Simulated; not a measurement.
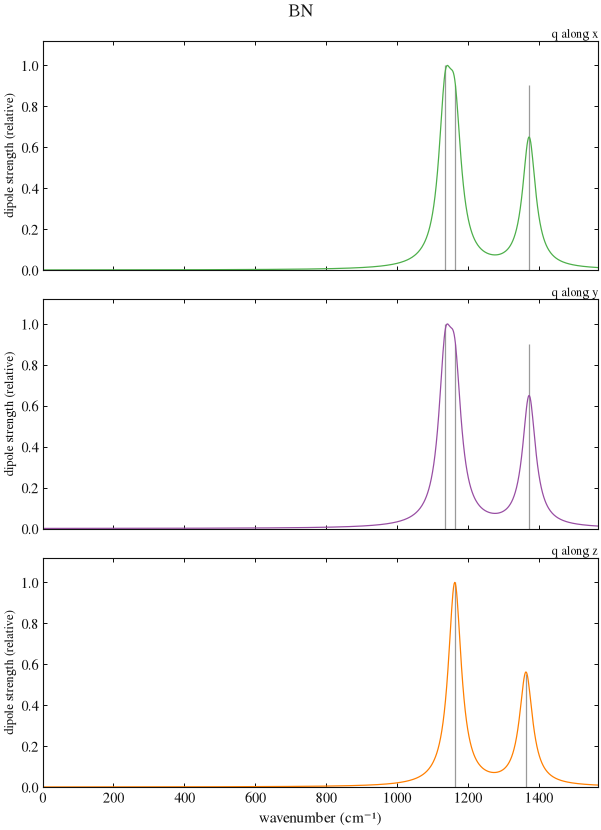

Computed with an electronic-structure code: optical phonons of an insulator on the approach to the zone centre along x, y and z with the field of polar modes, imaginary frequencies are negative, field response on a mesh refined by the program; plane waves with PAW datasets. Level: PBEsol, no spin polarisation.

| setting | value |
| --- | --- |
| wave cutoff | 420 eV |
| k mesh | 12×12×6 |
| occupations | fixed |
| pressure | 35 GPa |

The given structure:
```xyz
4
Lattice="2.4746 0.0000 0.0000 -1.2373 2.1431 0.0000 0.0000 0.0000 4.0965" Properties=species:S:1:pos:R:3 pbc="T T T"
B     1.2373    0.7144    4.0942
B     0.0000    1.4287    2.0459
N     1.2373    0.7144    2.5626
N     0.0000    1.4287    0.5144
```

Figure. Polar optical modes, transverse and longitudinal, for each direction of approach to the zone centre for BN, space group P6_3mc (No. 186). Lines are broadened by Lorentzians of 45 cm⁻¹ full width; each panel is scaled to its strongest line.

Along x the polar lines lie at 1135.6, 1162.8, 1372.4 cm⁻¹; along y the polar lines lie at 1135.6, 1162.8, 1372.4 cm⁻¹; along z the polar lines lie at 1162.8, 1363.6 cm⁻¹ (lines above 2 % of the strongest).

Timing: a run of the PBEsol phonon calculation behind this needed 74 s of wall time on one thread of Arm Neoverse V2, with a peak memory of 0.58 GiB. Launch command: `dft run input.yaml --threads 1 --pin off --max-ram 3072MiB --backend cpu --events-out ev --progress --plain --runs-dir out`. The host was shared with other jobs. The program was a development build.
